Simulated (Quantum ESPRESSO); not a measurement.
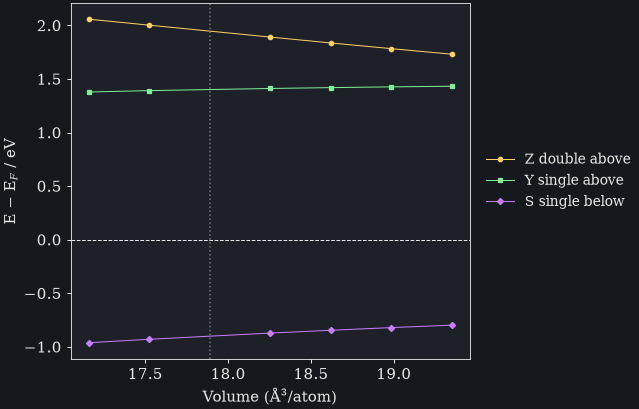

Levels at named k points against volume, from the Fermi level of each run. Each is named by its point, its degeneracy (spin aside) and its side of the Fermi level at the middle volume, where it is the nearest level on that side. One run is left out (dotted line).

System: Ge, space group Cmcm (No. 63), close to P6_3/mmc, 2 atoms in the primitive cell. The cell is scaled at fixed shape and fractional positions; at the middle volume, a = 2.99 Å, b = 2.99 Å, c = 4.73 Å, α = 90.00°, β = 90.00°, γ = 120.33°. Quantum ESPRESSO 7.5; PBE, SSSP 1.3 efficiency PBE, no spin polarisation, no spin-orbit coupling, 10×10×6 k mesh, 748 eV cutoff, Fermi-Dirac smearing of 0.05 eV.

```csv
volume,Z double above (eV),Y single above (eV),S single below (eV)
17.16 Å³/atom,2.06,1.38,−0.96
17.52 Å³/atom,2.00,1.39,−0.93
18.25 Å³/atom,1.89,1.41,−0.87
18.62 Å³/atom,1.84,1.42,−0.85
18.98 Å³/atom,1.78,1.43,−0.82
19.35 Å³/atom,1.73,1.43,−0.80
```

Estimate the levels at 17.89 Å³/atom.

Fits against the logarithm of the volume give +1.95 eV for Z double above, +1.40 eV for Y single above and −0.90 eV for S single below. The run gives +1.95, +1.40 and −0.90 eV; the largest miss is under 0.01 eV.

Does any of these levels cross the Fermi level?

No: each stays on its side over the whole range; the nearest approach is 0.80 eV.

This isn't the form of Ge at room conditions, which is diamond. The k mesh is thin for a metal, so its Fermi level is uncertain. The Fermi level is that of this mesh and smearing. The pressure runs from 10 to −0 GPa along the series.

Cost: 7 timed runs behind this (PBE single point; inputs of 2 atoms) needed 32 to 37 s of wall time each (median 33 s), on one thread of Intel Xeon 6975P-C (Granite Rapids). The hosts were shared with other jobs, which can slow a run.
